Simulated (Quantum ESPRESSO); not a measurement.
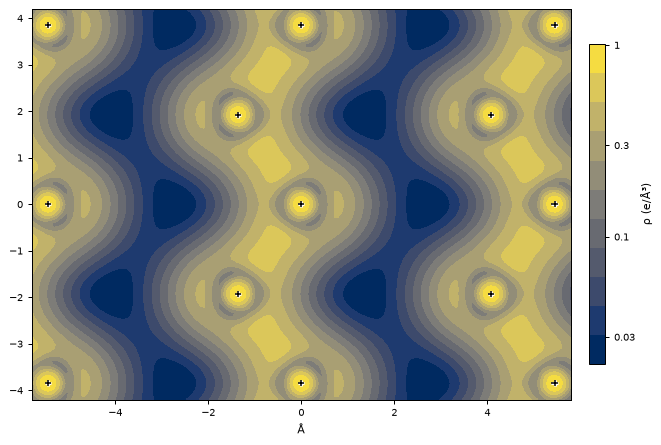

The valence electron density on a plane through atoms (crosses mark nuclei in the plane).

Computed with Kohn-Sham DFT of a periodic cell, PBE, SSSP 1.3 efficiency PBE (Quantum ESPRESSO 7.5).

Candidates:
A. HfTe₂, a = 3.99 Å, b = 3.99 Å, c = 7.03 Å, α = 90.00°, β = 90.00°, γ = 120.00°. Space group P-3m1; a cell that goes back to a database of computed crystals (as listed there, or changed since), not necessarily the ambient phase.
B. SiC, a = 4.36 Å, b = 4.36 Å, c = 4.36 Å, α = 90.00°, β = 90.00°, γ = 90.00°. Space group F-43m; computed pressure about 3 GPa in this cell.
C. Si, a = 5.44 Å, b = 5.44 Å, c = 5.44 Å, α = 90.00°, β = 90.00°, γ = 90.00°. Space group Fd-3m; a cell that goes back to a database of computed crystals (as listed there, or changed since), not necessarily the ambient phase.

> Which candidate gave the map?

Candidate C: Si on the (011) plane of the conventional cell, which holds Si. Si–Si (2.36 Å): the density is about 0.57 e/Å³ at the midpoint.

Cost: 3 timed runs behind this (PBE single point; inputs of 2 to 3 atoms) needed 11 s to 1.7 min of wall time each, on one thread of various AMD EPYC, Arm Neoverse and Intel Xeon processors. The hosts were shared with other jobs, which can slow a run.
